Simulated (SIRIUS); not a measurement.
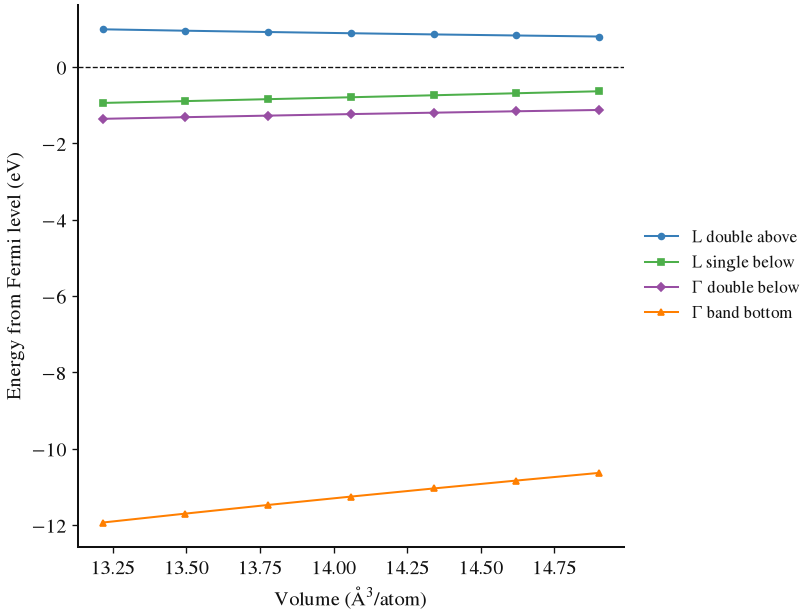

Levels at named k points against volume, from the Fermi level of each run. Each is named by its point, its degeneracy (spin aside) and its side of the Fermi level at the middle volume, where it is the nearest level on that side; the band bottom is the lowest valence level above the core-like shells.

System: fcc Ir, space group Fm-3m, 1 atom in the primitive cell. The cell is scaled at fixed shape and fractional positions; at the middle volume, cubic a = 3.831 Å. SIRIUS 7.12.0; LDA, all-electron FP-LAPW, no spin polarisation, no spin-orbit coupling, 12×12×12 k mesh, Fermi-Dirac smearing of 0.05 eV.

How does each level move against the Fermi level from 13.22 Å³/atom to 14.90 Å³/atom?

L double above goes from +0.99 to +0.80 eV, L single below goes from −0.94 to −0.64 eV, Γ double below goes from −1.36 to −1.13 eV and Γ band bottom goes from −11.93 to −10.63 eV.

How does the occupied bandwidth scale with volume?

The Fermi level lies 11.93 eV above the band bottom at the smallest volume and 10.63 eV at the largest, a power law of about V^−0.96.

Does any of these levels cross the Fermi level?

No: each stays on its side over the whole range; the nearest approach is 0.64 eV.

```
       volume  L double above (eV)  L single below (eV)  Γ double below (eV)  Γ band bottom (eV)
13.22 Å³/atom                 0.99                −0.94                −1.36              −11.93
13.50 Å³/atom                 0.95                −0.89                −1.31              −11.70
13.78 Å³/atom                 0.92                −0.84                −1.27              −11.47
14.06 Å³/atom                 0.88                −0.79                −1.23              −11.25
14.34 Å³/atom                 0.85                −0.74                −1.20              −11.04
14.62 Å³/atom                 0.82                −0.69                −1.16              −10.83
14.90 Å³/atom                 0.80                −0.64                −1.13              −10.63
```

Spin-orbit coupling is left out, which matters for Ir. The k mesh is thin for a metal, so its Fermi level is uncertain. The Fermi level is that of this mesh and smearing.

Cost: 7 timed runs behind this (LDA equation of state) took 43 to 44 s of wall time each (median 43 s), on one thread of Arm Neoverse V1. The hosts were shared, so the times are rough.
